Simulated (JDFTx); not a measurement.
Geometry relaxation, with input and output: C (part 1 of 2)

System: C (Fd-3m, 2 atoms in the cell).
Method: Kohn-Sham DFT of a periodic cell, PBE with D3(BJ), PseudoDojo-SR-PBE-0.5-standard, no spin polarisation (JDFTx 1.7.0 (patched build)).

The structure derives from an entry of the Crystallography Open Database.

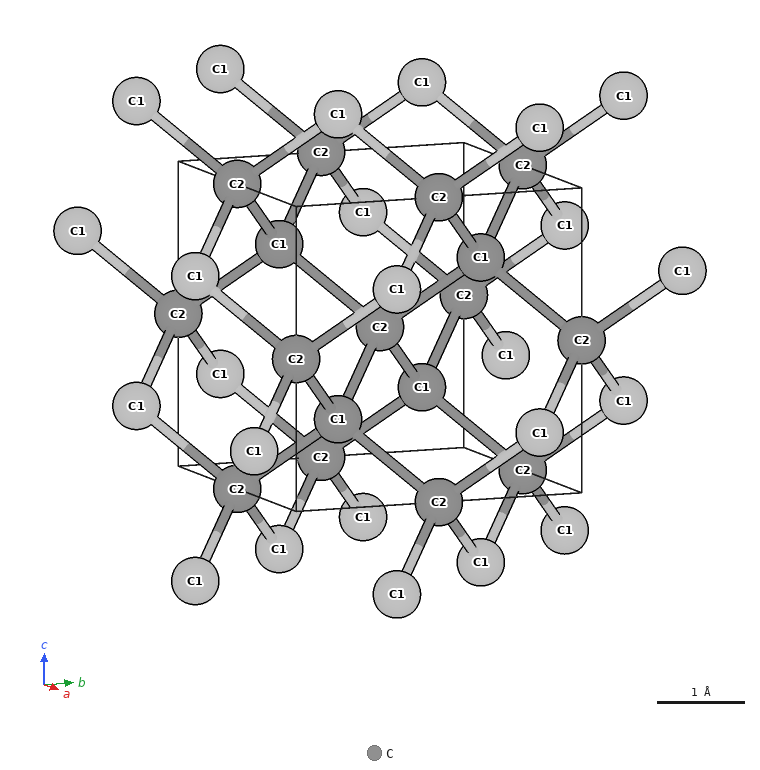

Figure 1. The input geometry (ball-and-stick view of the cell 4 times as large as that of the calculation, set on its symmetry axes, seen slightly off an axis; neighbours outside the cell are drawn fainter; atoms are numbered from 1 in the order of the input).

### The input
```
lattice \
    0.0000000000     3.3700808789     3.3700808789 \
    3.3700808789     0.0000000000     3.3700808789 \
    3.3700808789     3.3700808789     0.0000000000
coords-type Lattice
ion C      0.7500000000     0.7500000000     0.7500000000 1
ion C      0.5000000000     0.5000000000     0.5000000000 1

ion-species pseudo/C.upf
elec-cutoff 41 328
elec-ex-corr gga-PBE
van-der-waals D3BJ
kpoint-folding 13 13 13
elec-smearing Fermi 0.0018374661
elec-n-bands 9
electronic-SCF nIterations 100 energyDiffThreshold 1e-09
electronic-minimize nIterations 30 energyDiffThreshold 1e-7
forces-output-coords Cartesian
lattice-minimize nIterations 40 energyDiffThreshold 1e-6

dump-name run.$VAR
dump End Ecomponents EigStats BandEigs Kpoints Forces Stress ElecDensity Dtot KEdensity
```

Launch command:
```bash
jdftx -c 1 -i C.in -o C.out
```

### Log
```
*************** JDFTx 1.7.0 (patched build) ***************

Input parsed successfully to the following command list (including defaults):
[... the input with its defaults ...]

---------- Setting up symmetries ----------

Found 48 point-group symmetries of the bravais lattice
Found 48 space-group symmetries with basis
Applied RMS atom displacement 0 bohrs to make symmetries exact.

---------- Initializing the Grid ----------
R =
[            0      3.37008      3.37008  ]
[      3.37008            0      3.37008  ]
[      3.37008      3.37008            0  ]
unit cell volume = 76.551
G =
[  -0.932201   0.932201   0.932201  ]
[   0.932201  -0.932201   0.932201  ]
[   0.932201   0.932201  -0.932201  ]
Minimum fftbox size, Smin = [  40  40  40  ]
Chosen fftbox size, S = [  40  40  40  ]

---------- Initializing tighter grid for wavefunction operations ----------
R =
[            0      3.37008      3.37008  ]
[      3.37008            0      3.37008  ]
[      3.37008      3.37008            0  ]
unit cell volume = 76.551
G =
[  -0.932201   0.932201   0.932201  ]
[   0.932201  -0.932201   0.932201  ]
[   0.932201   0.932201  -0.932201  ]
Minimum fftbox size, Smin = [  28  28  28  ]
Chosen fftbox size, S = [  28  28  28  ]

---------- Exchange Correlation functional ----------
Initalized PBE GGA exchange.
Initalized PBE GGA correlation.

---------- Setting up pseudopotentials ----------
Width of ionic core gaussian charges (only for fluid interactions / plotting) set to 0

Reading pseudopotential file 'pseudo/C.upf':
  'C' pseudopotential, 'PBE' functional
  Generated using ONCVPSP code by D. R. Hamann
  4 valence electrons, 2 orbitals, 4 projectors, 1001 radial grid points, with lMax = 1
    2S    l: 0   occupation:  2.0   eigenvalue: -0.505335
    2P    l: 1   occupation:  2.0   eigenvalue: -0.194238
  Core radius for overlap checks: 1.21 bohrs.

Initialized 1 species with 2 total atoms.

Folded 1 k-points by 13x13x13 to 2197 k-points.

---------- Setting up k-points, bands, fillings ----------
Reduced to 84 k-points under symmetry.
Computing the number of bands and number of electrons
Calculating initial fillings.
nElectrons:   8.000000   nBands: 9   nStates: 84

----- Setting up reduced wavefunction bases (one per k-point) -----
average nbasis = 960.118 , ideal nbasis = 959.888

Initializing DFT-D3(BJ) calculator:
	Parameters set for gga-PBE functional
	s6:  1.000  s8:  0.787
	a1:  0.429  a2:  4.441
	Per-atom parameters loaded for:
	 C:  sqrtQ[a0]:  3.105  Rcov[a0]:  1.417  CN: [ 0.00 0.99 2.00 3.00 3.98 ]

---------- Setting up ewald sum ----------
Optimum gaussian width for ewald sums = 1.530632 bohr.
Real space sum over 1331 unit cells with max indices [  5  5  5  ]
Reciprocal space sum over 2197 terms with max indices [  6  6  6  ]

Computing DFT-D3 correction:
# coordination-number C 4.485 4.485
# diagonal-C6 C 18.21 18.21
EvdW_6 =   -0.010014
EvdW_8 =   -0.004048

---------- Allocating electronic variables ----------
Initializing wave functions:  linear combination of atomic orbitals
Note: number of bands (9) exceeds available atomic orbitals (8)
C pseudo-atom occupations:   s ( 2 )  p ( 2 )
	FillingsUpdate:  mu: +0.648891484  nElectrons: 8.000000
LCAOMinimize: Iter:   0  F: -11.4068145890286647  |grad|_K:  4.218e-04  alpha:  1.000e+00
	FillingsUpdate:  mu: +0.647181078  nElectrons: 8.000000
LCAOMinimize: Iter:   1  F: -11.4073882744191355  |grad|_K:  3.249e-06  alpha:  9.469e-01  linmin:  3.910e-01  cgtest: -8.194e-01
	FillingsUpdate:  mu: +0.647181151  nElectrons: 8.000000
LCAOMinimize: Iter:   2  F: -11.4073882852998310  |grad|_K:  2.708e-06  alpha:  9.609e-01  linmin:  4.037e-06  cgtest:  8.351e-01
LCAOMinimize: Encountered beta<0, resetting CG.
	FillingsUpdate:  mu: +0.647192042  nElectrons: 8.000000
LCAOMinimize: Iter:   3  F: -11.4073883087560883  |grad|_K:  7.119e-09  alpha:  9.399e-01  linmin: -6.721e-03  cgtest:  1.465e-02
LCAOMinimize: Encountered beta<0, resetting CG.
LCAOMinimize: Converged (|Delta F|<1.000000e-06 for 2 iters).

--------- Lattice Minimization ---------

Computing DFT-D3 correction:
# coordination-number C 4.485 4.485
# diagonal-C6 C 18.21 18.21
EvdW_6 =   -0.010014
EvdW_8 =   -0.004048

-------- Electronic minimization -----------
Will mix electronic density at each iteration.
	FillingsUpdate:  mu: +0.647192042  nElectrons: 8.000000
	FillingsUpdate:  mu: +0.588223389  nElectrons: 8.000000
SCF: Cycle:  0   F: -11.459483432724342   dF: -5.210e-02   |Residual|: 6.195e-02   |deigs|: 1.875e-01
	FillingsUpdate:  mu: +0.592125722  nElectrons: 8.000000
SCF: Cycle:  1   F: -11.459952965051816   dF: -4.695e-04   |Residual|: 3.134e-02   |deigs|: 6.829e-03
	FillingsUpdate:  mu: +0.596747941  nElectrons: 8.000000
SCF: Cycle:  2   F: -11.460097858370458   dF: -1.449e-04   |Residual|: 3.085e-03   |deigs|: 6.619e-03
	FillingsUpdate:  mu: +0.596756351  nElectrons: 8.000000
SCF: Cycle:  3   F: -11.460099039276615   dF: -1.181e-06   |Residual|: 1.018e-03   |deigs|: 4.522e-04
	FillingsUpdate:  mu: +0.596934876  nElectrons: 8.000000
SCF: Cycle:  4   F: -11.460099221120105   dF: -1.818e-07   |Residual|: 1.425e-04   |deigs|: 2.161e-04
	FillingsUpdate:  mu: +0.596961033  nElectrons: 8.000000
SCF: Cycle:  5   F: -11.460099233165314   dF: -1.205e-08   |Residual|: 4.828e-05   |deigs|: 8.226e-05
	FillingsUpdate:  mu: +0.596963789  nElectrons: 8.000000
SCF: Cycle:  6   F: -11.460099235732427   dF: -2.567e-09   |Residual|: 9.757e-06   |deigs|: 1.578e-04
	FillingsUpdate:  mu: +0.596962774  nElectrons: 8.000000
SCF: Cycle:  7   F: -11.460099235950928   dF: -2.185e-10   |Residual|: 2.541e-06   |deigs|: 4.306e-04
	FillingsUpdate:  mu: +0.596962634  nElectrons: 8.000000
SCF: Cycle:  8   F: -11.460099236003295   dF: -5.237e-11   |Residual|: 1.823e-06   |deigs|: 2.166e-04
SCF: Converged (|Delta E|<1.000000e-09 for 2 iters).

Setting wave functions to eigenvectors of Hamiltonian

Computing DFT-D3 correction:
# coordination-number C 4.485 4.485
# diagonal-C6 C 18.21 18.21
EvdW_6 =   -0.010014
EvdW_8 =   -0.004048
# Lattice vectors:
R =
[            0      3.37008      3.37008  ]
[      3.37008            0      3.37008  ]
[      3.37008      3.37008            0  ]
unit cell volume = 76.551

# Strain tensor in Cartesian coordinates:
[            0            0            0  ]
[            0            0            0  ]
[            0            0            0  ]

# Stress tensor in Cartesian coordinates [Eh/a0^3]:
[  0.000120057            0            0  ]
[            0  0.000120057            0  ]
[            0            0  0.000120057  ]

# Ionic positions in lattice coordinates:
ion C   0.750000000000000   0.750000000000000   0.750000000000000 1
ion C   0.500000000000000   0.500000000000000   0.500000000000000 1

# Forces in Cartesian coordinates:
force C   0.000000000000000  -0.000000000000000  -0.000000000000000 1
force C   0.000000000000000   0.000000000000000  -0.000000000000000 1

# Energy components:
   Eewald =      -12.7873442512752877
       EH =        0.9660268313515958
     Eloc =       -3.7834511247385341
      Enl =       -0.5674212794684778
     EvdW =       -0.0140622128872735
      Exc =       -4.3401520983123900
 Exc_core =        0.5918358629993556
       KE =        8.4744690363277169
-------------------------------------
     Etot =      -11.4600992360032929
       TS =        0.0000000000000014
-------------------------------------
        F =      -11.4600992360032947

LatticeMinimize: Iter:   0  F: -11.460099236003295  |grad|_K:  3.749e-03

#--- Lowdin population analysis ---
# oxidation-state C +0.015 +0.015

Computing DFT-D3 correction:
# coordination-number C 4.489 4.489
# diagonal-C6 C 18.21 18.21
EvdW_6 =   -0.010030
EvdW_8 =   -0.004054

-------- Electronic minimization -----------
Will mix electronic density at each iteration.
	FillingsUpdate:  mu: +0.596962634  nElectrons: 8.000000
	FillingsUpdate:  mu: +0.598143266  nElectrons: 8.000000
SCF: Cycle:  0   F: -11.460111934116366   dF: -3.383e-07   |Residual|: 1.329e-04   |deigs|: 1.265e-04
	FillingsUpdate:  mu: +0.598131380  nElectrons: 8.000000
SCF: Cycle:  1   F: -11.460111967988608   dF: -3.387e-08   |Residual|: 8.253e-05   |deigs|: 5.035e-05
	FillingsUpdate:  mu: +0.598113110  nElectrons: 8.000000
SCF: Cycle:  2   F: -11.460111972378254   dF: -4.390e-09   |Residual|: 2.901e-05   |deigs|: 8.535e-05
	FillingsUpdate:  mu: +0.598117193  nElectrons: 8.000000
SCF: Cycle:  3   F: -11.460111972759869   dF: -3.816e-10   |Residual|: 2.917e-06   |deigs|: 6.829e-05
	FillingsUpdate:  mu: +0.598116807  nElectrons: 8.000000
SCF: Cycle:  4   F: -11.460111972801855   dF: -4.199e-11   |Residual|: 1.447e-06   |deigs|: 8.386e-04
SCF: Converged (|Delta E|<1.000000e-09 for 2 iters).

Setting wave functions to eigenvectors of Hamiltonian

Computing DFT-D3 correction:
# coordination-number C 4.489 4.489
# diagonal-C6 C 18.21 18.21
EvdW_6 =   -0.010030
EvdW_8 =   -0.004054
# Lattice vectors:
R =
[            0      3.36836      3.36836  ]
[      3.36836            0      3.36836  ]
[      3.36836      3.36836            0  ]
unit cell volume = 76.434

# Strain tensor in Cartesian coordinates:
[ -0.000509768            0            0  ]
[            0 -0.000509768            0  ]
[            0            0 -0.000509768  ]

# Stress tensor in Cartesian coordinates [Eh/a0^3]:
[  9.75701e-05            0            0  ]
[            0  9.75701e-05            0  ]
[            0            0  9.75701e-05  ]

# Ionic positions in lattice coordinates:
ion C   0.750000000000000   0.750000000000000   0.750000000000000 1
ion C   0.500000000000000   0.500000000000000   0.500000000000000 1

# Forces in Cartesian coordinates:
force C   0.000000000000000   0.000000000000000  -0.000000000000000 1
force C  -0.000000000000000  -0.000000000000000   0.000000000000000 1

# Energy components:
   Eewald =      -12.7938661557115001
       EH =        0.9652409735019034
     Eloc =       -3.7789208276348152
      Enl =       -0.5683263208530152
     EvdW =       -0.0140836572926055
      Exc =       -4.3414686636176310
 Exc_core =        0.5918358713438117
       KE =        8.4794768074620013
-------------------------------------
     Etot =      -11.4601119728018528
       TS =        0.0000000000000014
-------------------------------------
        F =      -11.4601119728018546

LatticeMinimize: Iter:   1  F: -11.460111972801855  |grad|_K:  3.042e-03  alpha:  1.000e+00  linmin: -1.000e+00

#--- Lowdin population analysis ---
# oxidation-state C +0.015 +0.015

Computing DFT-D3 correction:
# coordination-number C 4.503 4.503
# diagonal-C6 C 18.21 18.21
EvdW_6 =   -0.010093
EvdW_8 =   -0.004079
```
